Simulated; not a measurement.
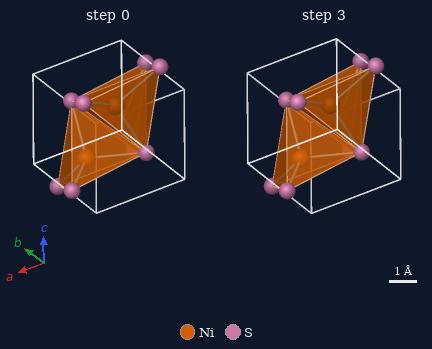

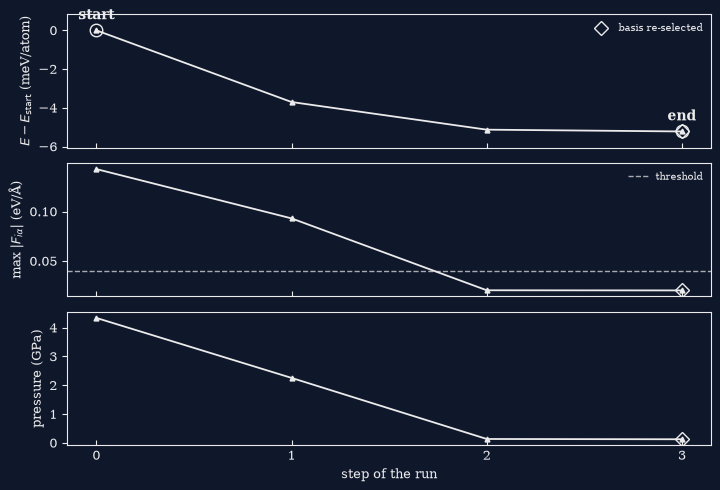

First and last geometry of a relaxation of crystalline Ni3S2 (set up in R32) (coarse preliminary run), with the history of the run. The picture is a polyhedral view of the cell of the calculation, seen from a free direction.

All numbers below come from an electronic-structure code, DFT PBE, scalar-relativistic, plane waves, PAW.

The input:
```yaml
crystal:
  lattice:
    - [2.83691192, 1.63789189, 2.3490243]
    - [-2.83691192, 1.63789189, 2.3490243]
    - [0.0, -3.27578378, 2.3490243]
  atoms:
    - { symbol: Ni, position: [0.24520971, 0.75479031, 0.5] }
    - { symbol: Ni, position: [0.5, 0.24520971, 0.75479031] }
    - { symbol: Ni, position: [0.75479031, 0.5, 0.24520971] }
    - { symbol: S, position: [0.25403896, 0.25403896, 0.25403896] }
    - { symbol: S, position: [0.74596107, 0.74596107, 0.74596107] }
basis:
  ecutwfc: 420
kpoints:
  mp_grid: { grid: [6, 6, 6] }
hamiltonian:
  xc: pbe
scf:
  occupations: { method: gaussian, width: 0.1 }
  lower_state_search: "off"
output:
  forces: true
  stress: true
  eigenvalues: true
relax:
  adjacent_minimum: "off"
  f_tol: 0.04
  max_steps: 70
  cell: { stress_tol: 0.4 }
```

Launched with:
```bash
dft run input.yaml --threads 1 --pin off --max-ram 2560MiB --backend cpu --events-out ev --progress --plain --runs-dir out
```

Did the run converge, and what did it change?

It converged. The largest moves relative to the cell, 0.011 Å, are those of S4 and S5. S5 goes along [−1 −1 −1]. By element the largest moves are S 0.011 Å, Ni 0.008 Å. The drawn cell changes as follows: a = b = c 4.031 → 4.070 Å (+1.0 %), α 89.5° → 89.3°, β 89.5° → 89.3°, γ 89.5° → 89.3°; the volume changes by +2.9 %. Among the contacts that change: Ni1–Ni2 2.473 → 2.497 Å, Ni1–S4 2.257 → 2.277 Å, Ni1–S4 (another image) 2.235 → 2.254 Å. The space group stays R32 (No. 155). Over 2 accepted moves (3 points after the start) the energy falls by 5.2 meV per atom. The largest force component goes from 0.14 to 0.02 eV/Å. Pressure: 4.34 GPa at the start and 0.12 GPa at the end. The SCF was repeated once at an unchanged geometry on a basis and grid sized afresh for the cell, which shifted the energy by 0.1 meV per atom at most.

```csv
step,"E − E(0), meV/atom","largest force component, eV/Å","pressure, GPa","volume, Å³/atom",note
0,0.00,0.1429,4.34,13.098,
1,-3.70,0.0931,2.26,13.284,
2,-5.13,0.0205,0.13,13.482,
3,-5.22,0.0203,0.12,13.482,"same geometry, new basis"
```

Timing: the PBE cell relaxation behind this (5 atoms in its input) took 32 s (wall time) on one thread of Arm Neoverse V2, with a peak memory of 0.34 GiB. The host was shared, and the program was a development build.
